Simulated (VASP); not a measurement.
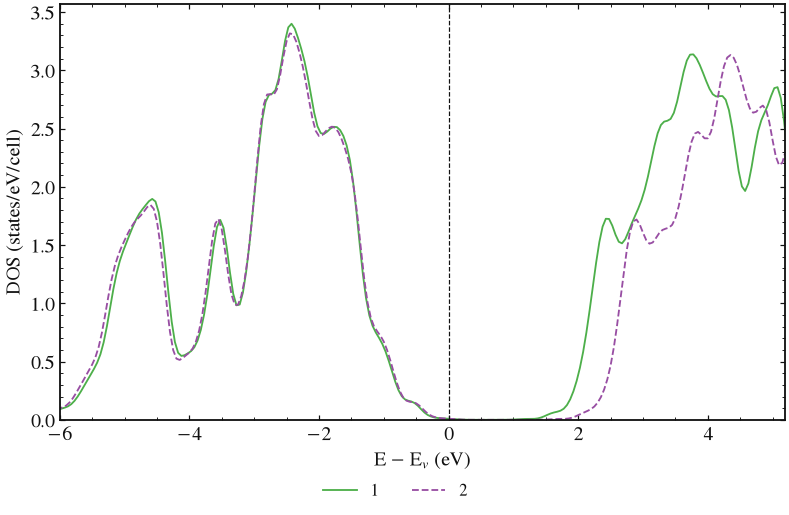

Total densities of states of YHSe, space group P-6m2 (No. 187), 3 atoms in the cell, uniaxial (z) strain −3.5%, by two methods on the same cell. The curves are built from the levels of the k mesh with Gaussians 0.3 eV wide, which also blur the band edges. Each is counted from its own valence-band top.

**Which curve is which? The methods: PBE (VASP), r2SCAN (VASP).**

1 is PBE (VASP); 2 is r2SCAN (VASP). PBE (VASP) gives a gap of 1.19 eV and r2SCAN (VASP) gives a gap of 1.69 eV.

Settings. PBE (VASP): DFT, PBE, plane waves, PAW, 12×12×6 k mesh, 520 eV cutoff (VASP). r2SCAN (VASP): DFT, r2SCAN, plane waves, PAW, 12×12×6 k mesh, 520 eV cutoff (VASP 6.6.1).

Time and hardware: of two timed runs behind this (inputs of 3 atoms), the shorter took 67 s of wall time and the longer 3 min, on one MPI rank of Intel Xeon Platinum 8488C. The hosts were shared with other jobs.
